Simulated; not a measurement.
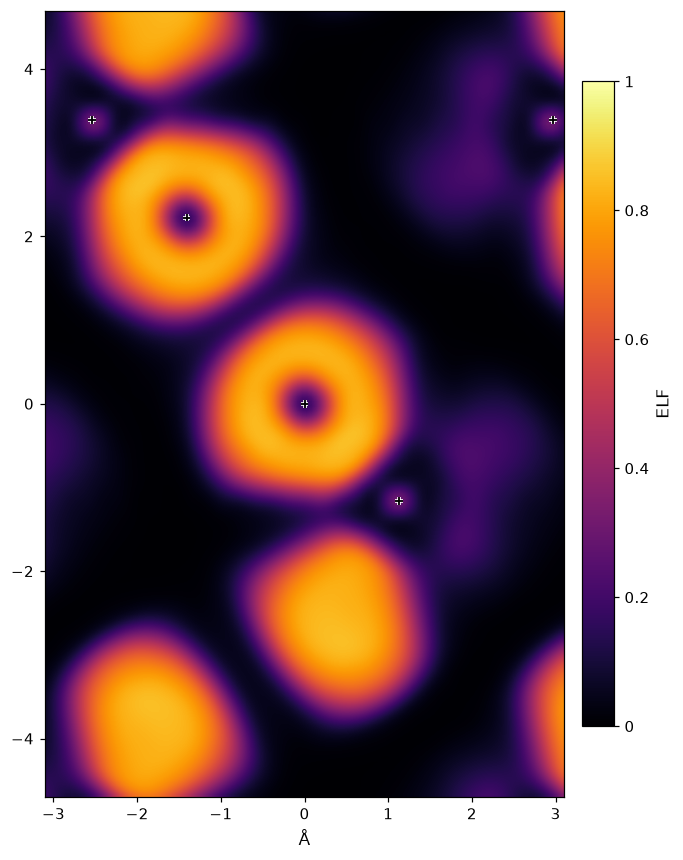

The electron localisation function on a plane through atoms (crosses mark nuclei in the plane).

Computed with DFT PBE, scalar-relativistic, plane waves, PAW.

Candidates:
A. GeS, a = 10.79 Å, b = 3.66 Å, c = 4.46 Å, α = 90.00°, β = 90.00°, γ = 90.00°. Space group Pnma; a cell that goes back to a database of computed crystals (as listed there, or changed since), not necessarily the ambient phase.
B. TaRu, a = 3.17 Å, b = 3.17 Å, c = 3.17 Å, α = 90.00°, β = 90.00°, γ = 90.00°. Space group Pm-3m; computed without spin polarisation.
C. SiO2, a = 5.02 Å, b = 5.02 Å, c = 5.51 Å, α = 90.00°, β = 90.00°, γ = 120.00°. Space group P3₁21; a cell that goes back to a database of computed crystals (as listed there, or changed since), not necessarily the ambient phase.

### Which system is this?

Candidate C: SiO2 on the (110) plane of the conventional cell, which holds Si and O. Si–O (1.63 Å): the ELF peaks at about 0.85 between the atoms; a polar covalent bond.

Wall time of the runs: PBE single point (2 atoms), 7.1 s on 2 threads of Arm Neoverse V1; PBE cell relaxation (2 runs, 8 to 9 atoms), 42 to 67 s each on 2 to 4 threads of Arm Neoverse V2. Each time covers all that its run computed. The hosts were shared with other jobs. The program was a development build.
